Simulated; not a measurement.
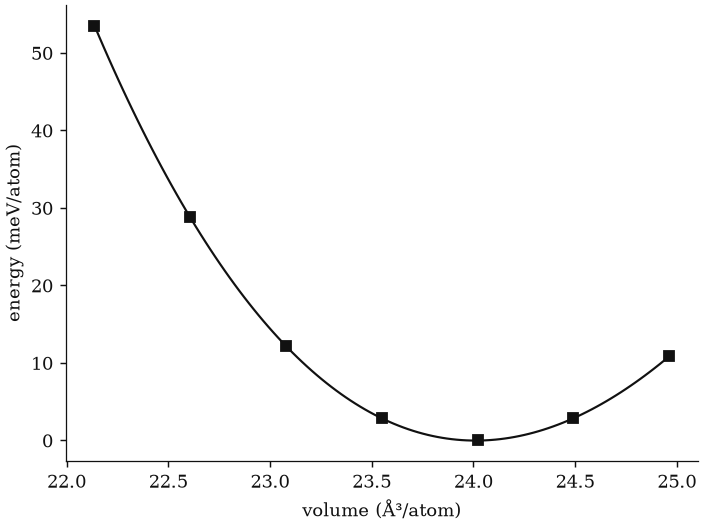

Plotted: energy against volume for TePtSe, space group P3m1 (No. 156).

Structure:
```
Pt Te Se
1.0
     3.90767    0.00000    0.00000
    -1.95383    3.38414    0.00000
     0.00000    0.00000    5.34241
Pt Te Se
1 1 1
Direct
  0.33333 0.66667 0.99249
  0.00000 0.00000 0.25261
  0.66667 0.33333 0.75490
```

Method: plane-wave DFT, no spin polarisation; energies at scaled volumes of the given cell, shape and fractions fixed, counted from the fit's minimum, third-order Birch-Murnaghan fit. Level: PBE.

- k mesh: 8×8×5
- occupations: Fermi–Dirac
- smearing width: 0.05 eV
- potentials: built-in PAW
- wave cutoff: 420 eV
- density cutoff: 1680 eV

From this curve and the settings, what does the calculation give for the pressure at the same points?

The pressure falls from 9.92 GPa at volume 22.14 Å³/atom to −3.52 GPa at 24.96 Å³/atom, and changes sign near 24.01 Å³/atom.

```json
{"volume (Å³/atom)": "22.14", "pressure (GPa)": "9.92"}
{"volume (Å³/atom)": "22.61", "pressure (GPa)": "6.98"}
{"volume (Å³/atom)": "23.08", "pressure (GPa)": "4.36"}
{"volume (Å³/atom)": "23.55", "pressure (GPa)": "2.03"}
{"volume (Å³/atom)": "24.02", "pressure (GPa)": "-0.04"}
{"volume (Å³/atom)": "24.49", "pressure (GPa)": "-1.88"}
{"volume (Å³/atom)": "24.96", "pressure (GPa)": "-3.52"}
```

Caveats: spin-orbit coupling left out, heavy elements; the atomic fractions, and in a volume scan the shape, are frozen while scaling, which makes layered, chain and framework solids too stiff.

The PBE equation of state behind this (3 atoms in its input) needed 27 s of wall time on 2 threads of Intel Xeon at 2.7 GHz. The host was shared with other jobs. The program was a development build.
